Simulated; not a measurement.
Consider LiNbO$_{3}$.

Input file:

```
crystal:
  lattice:
    - [2.6460836412, 1.5277171025, 4.8663580972]
    - [-2.6460836412, 1.5277171025, 4.8663580972]
    - [0.0, -3.0554342051, 4.8663580972]
  atoms:
    - { symbol: Li, position: [0.3567531372, 0.3567531372, 0.3567531372] }
    - { symbol: Li, position: [0.6432468628, 0.6432468628, 0.6432468628] }
    - { symbol: Nb, position: [0.1443972099, 0.1443972099, 0.1443972099] }
    - { symbol: Nb, position: [0.8556027901, 0.8556027901, 0.8556027901] }
    - { symbol: O, position: [0.5620545851, 0.9569949755, 0.2112503356] }
    - { symbol: O, position: [0.2112503356, 0.5620545851, 0.9569949755] }
    - { symbol: O, position: [0.9569949755, 0.2112503356, 0.5620545851] }
    - { symbol: O, position: [0.4379454149, 0.0430050245, 0.7887496644] }
    - { symbol: O, position: [0.7887496644, 0.4379454149, 0.0430050245] }
    - { symbol: O, position: [0.0430050245, 0.7887496644, 0.4379454149] }
basis:
  ecutwfc: 500
kpoints:
  mp_grid: { grid: [6, 6, 6] }
hamiltonian:
  xc: r2scan
scf:
  occupations: { method: gaussian, width: 0.02 }
output:
  forces: true
  stress: true
  eigenvalues: true
  write_density: true
  write_potential: true
  elf: true
  volumetric_format: npy
relax:
  adjacent_minimum: "off"
  f_tol: 0.01
  max_steps: 30
  cell: { stress_tol: 0.1, fix: [volume] }
```

Run with:

```sh
dft run input.yaml --threads 2 --pin off --max-ram 5120MiB --backend cpu --events-out ev --progress --plain --runs-dir out
```

Below, planes, directions and counts refer to the conventional cell (a = 5.27 Å, b = 5.27 Å, c = 14.70 Å, α = 90.00°, β = 90.00°, γ = 120.00°).

The fields are those of the run's last geometry, not of the input's.

Space group R-3; changed on purpose from its base cell (volume × 1.06, shape and atoms relaxed); computed pressure about −4 GPa in this cell.

Computed with DFT r2SCAN, scalar-relativistic, plane waves, PAW.

> What will maps of the valence pseudo-density and electron localisation function show?

Nb–O (1.89 Å): ρ is about 1.2 e/Å³ halfway; the ELF peaks at about 0.80 in the valence shell of O, 0.6 Å from its nucleus, and drops to about 0.30 between the two atoms; no shared electron pair shows on this line.
Li–O (2.22 Å): ρ at the midpoint is about 0.19 e/Å³; the ELF peaks at about 0.85 in the valence shell of O, 0.7 Å from its nucleus, and falls to about 0 next to Li (a closed-shell, largely ionic contact).
Nb–O (2.15 Å): the density is about 0.6 e/Å³ at the midpoint; the ELF peaks at about 0.80 in the valence shell of O, 0.6 Å from its nucleus, and drops to about 0.20 between the two atoms: no localised pair shows between them.
Li–O (2.32 Å): ρ at the midpoint is about 0.15 e/Å³; the ELF peaks at about 0.85 in the valence shell of O, 0.6 Å from its nucleus, and falls to about 0 next to Li (a closed-shell, largely ionic contact).

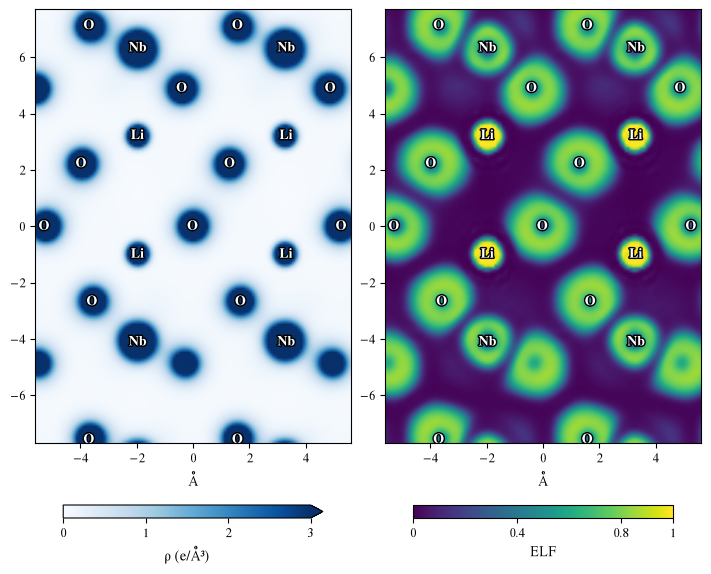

Computed valence pseudo-density and electron localisation function on the (100) plane of the conventional cell, in this order. Atoms just off the plane (O, 0.3 Å away) can leave unmarked features too.

The r2SCAN fixed-volume relaxation behind this (10 atoms in its input) took 86 s of wall time on 2 threads of Intel Xeon Platinum 8488C (Sapphire Rapids), with a peak memory of 0.97 GiB. The host was shared, and the program was a development build.
